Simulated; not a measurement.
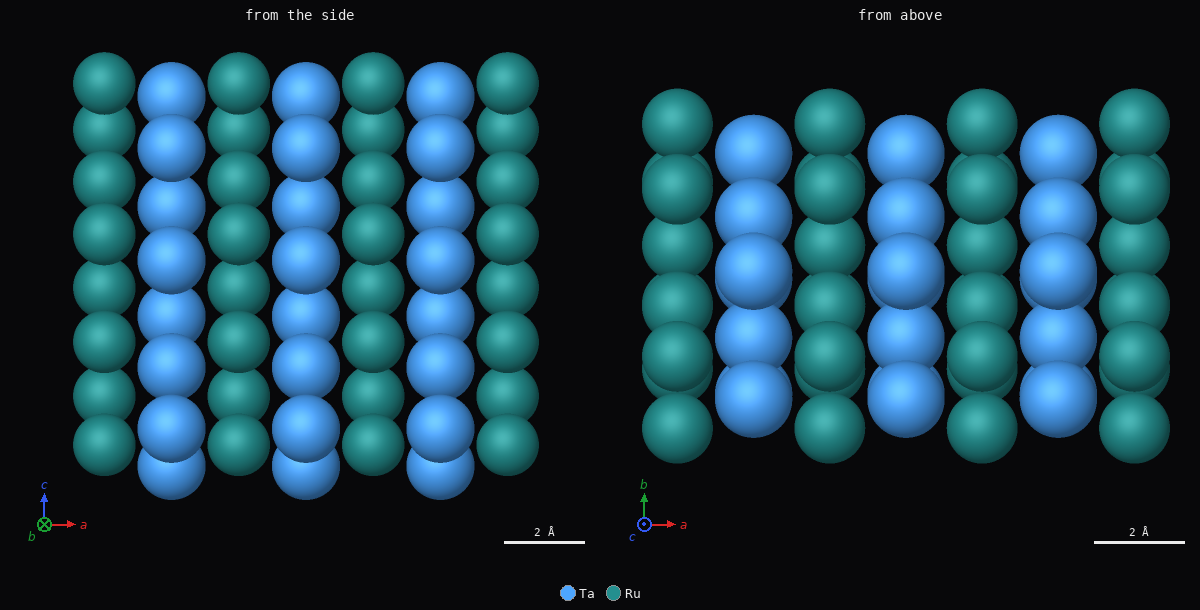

A spheres-only picture of a periodic slab, seen from the side and from above. The surface normal points up in side views; the vacuum is left out. 3×1 cells are drawn in the plane, with atoms at the edges repeated.

The cell holds 8 Ta, 8 Ru. The slab was cut from bulk TaRu (P4/mmm).

How thick is it?

Answer. About 10 Å from the lowest to the highest atom.

Which (hkl) is this?

Answer. (2 1 0).

Results below were computed with an electronic-structure code, DFT PBEsol, scalar-relativistic, plane waves, PAW; the settings were a cutoff energy of 420 eV, a 10×5×1 sampling of the Brillouin zone, Gaussian smearing of 0.1 eV, no spin polarisation.

How much energy takes an electron from the Fermi level to the vacuum on each side?

Answer. 4.28 eV at the top and 4.42 eV at the bottom.

The cell started as a structure based on an entry of the Crystallography Open Database, from which, or from its relaxed cell, a slab was cut. The atoms were relaxed in a fixed cell with DFT PBEsol, scalar-relativistic, plane waves, PAW.

The PBEsol relaxation behind this (16 atoms in its input) needed 75 s on 8 threads of AMD EPYC 9R45 (Zen 5), with a peak memory of 3.5 GiB. The command was `dft run input.yaml --threads 8 --pin off --max-ram 15360MiB --backend cpu --events-out ev --progress --plain --runs-dir out`. The host was shared, and the program was a development build.
